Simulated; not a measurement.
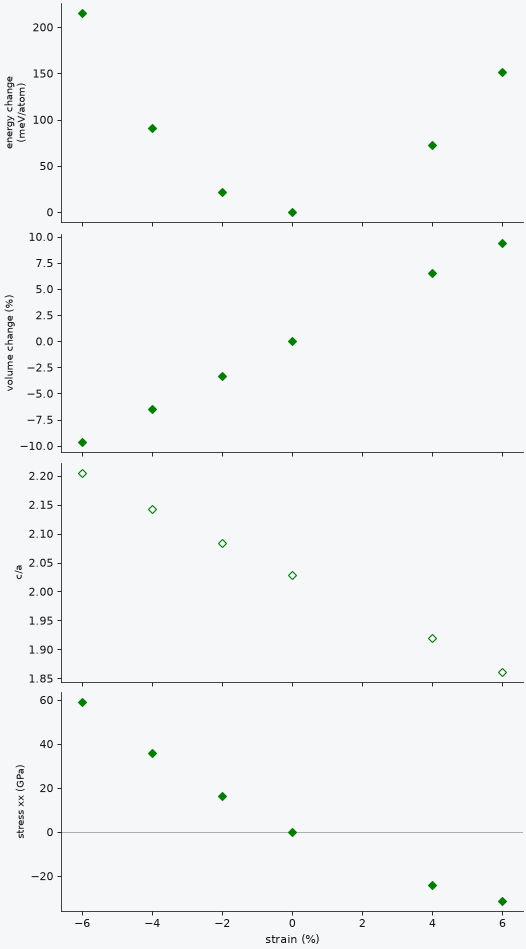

The picture above shows the energy change, volume change, c/a and stress xx against strain for TaN, space group P6_3/mmc (No. 194).

Cell as given: a = 2.917 Å, b = 2.917 Å, c = 5.915 Å, α = 90.00°, β = 90.00°, γ = 120.00°; 4 atoms.

How it was computed, with an electronic-structure code: energy, stress and cell of a relaxed crystal along a series of strains, atoms and what the cell freedom names relaxed within the symmetry; stress is positive in compression; plane waves with PAW datasets, Γ-centred k mesh; energies extrapolated to zero smearing. Level: PBE, no spin polarisation.

- wave cutoff: 420 eV
- k mesh: 18×18×8
- occupations: Gaussian
- smearing width: 0.1 eV
- strain kind: biaxial in the ab plane
- cell freedom: length and tilt of c free

The stress yy equals the stress xx.

The point at strain 2 % is left out of the plot. What does the calculation give there?

| strain (%) | energy change (meV/atom) | volume change (%) | c/a | stress xx (GPa) |
| --- | --- | --- | --- | --- |
| 2 | 19 | 3.30 | 1.9738 | −13.55 |

Wall time of the runs with 4 atoms in the input: PBE single point, 7.3 s; PBE cell relaxation (6 runs), 55 to 71 s each. They ran on one thread (processor not recorded). This isn't a like-for-like benchmark. The program was a development build.
